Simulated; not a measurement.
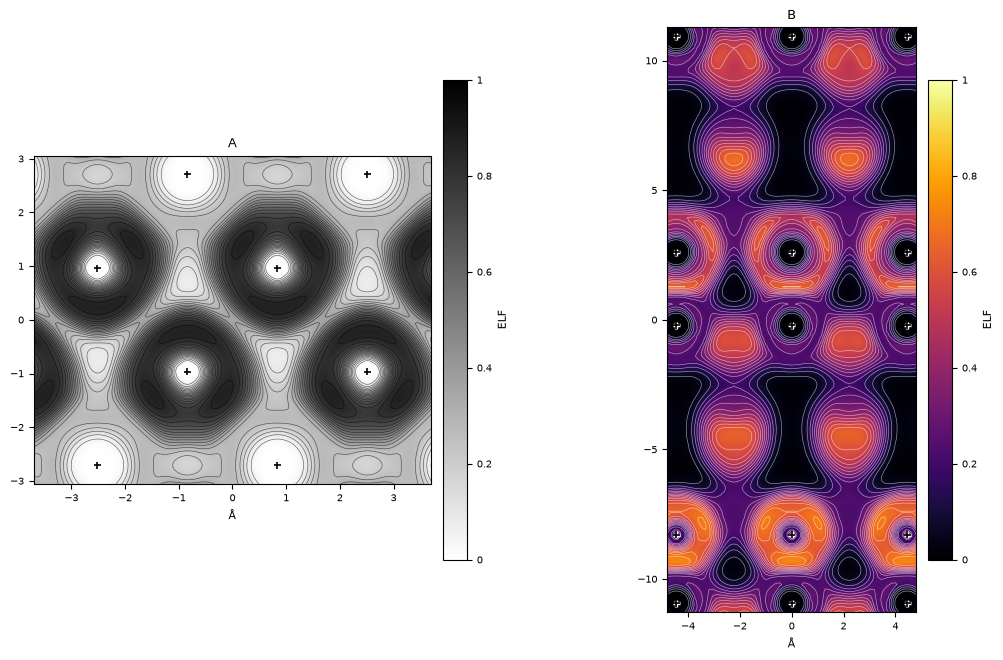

The ELF of 2 systems, each on a plane through atoms (crosses mark nuclei in the plane).

Method: DFT PBEsol, scalar-relativistic, plane waves, PAW.

System 1: In$_{2}$SbAs, the (100) plane of the conventional cell. Space group R3m; a cell that goes back to a database of computed crystals (as listed there, or changed since), not necessarily the ambient phase.

```cif
data_structure
_symmetry_space_group_name_H-M 'P 1'
_symmetry_Int_Tables_number 1
_cell_length_a 4.4577
_cell_length_b 4.4577
_cell_length_c 21.8721
_cell_angle_alpha 90.000
_cell_angle_beta 90.000
_cell_angle_gamma 120.000
_cell_volume 376.40
loop_
_atom_site_label
_atom_site_type_symbol
_atom_site_fract_x
_atom_site_fract_y
_atom_site_fract_z
_atom_site_occupancy
In1 In 0.00000 0.00000 0.00495 1
In2 In 0.33333 0.66667 0.16198 1
In3 In 0.66667 0.33333 0.33828 1
In4 In 0.00000 0.00000 0.49531 1
In5 In 0.33333 0.66667 0.67162 1
In6 In 0.66667 0.33333 0.82865 1
Sb1 Sb 0.33333 0.66667 0.29097 1
Sb2 Sb 0.00000 0.00000 0.62431 1
Sb3 Sb 0.66667 0.33333 0.95764 1
As1 As 0.00000 0.00000 0.12543 1
As2 As 0.66667 0.33333 0.45877 1
As3 As 0.33333 0.66667 0.79210 1
```

System 2: SnS$_{2}$, the (101) plane of the conventional cell. Space group P-3m1; computed pressure about 50 GPa in this cell.

```
Sn S
1.0
     3.35058    0.00000    0.00000
    -1.67529    2.90168    0.00000
     0.00000    0.00000    4.57702
Sn S
1 2
Direct
  0.00000 0.00000 0.00000
  0.66667 0.33333 0.31784
  0.33333 0.66667 0.68216
```

Match each panel to its system.

Panel A is system 2, SnS$_{2}$: the plane holds Sn and S. Sn–S (2.42 Å): the ELF peaks at about 0.85 in the valence shell of S, 0.8 Å from its nucleus, and is about 0.55 at the midpoint. Panel B is system 1, In$_{2}$SbAs: the plane holds In, Sb and As. In–As (2.64 Å): the ELF peaks at about 0.75 between the atoms.

Wall-clock times: PBEsol cell relaxation (3 atoms), 59 s on one thread of Arm Neoverse V2; PBEsol single point (12 atoms), 94 s on one thread of Intel Xeon 6975P-C (Granite Rapids). Launch command of the longer: `dft run input.yaml --threads 1 --pin off --max-ram 2560MiB --backend cpu --events-out ev --progress --plain --runs-dir out`. This isn't a like-for-like benchmark. The hosts were shared, so the times are rough. The program was a development build.
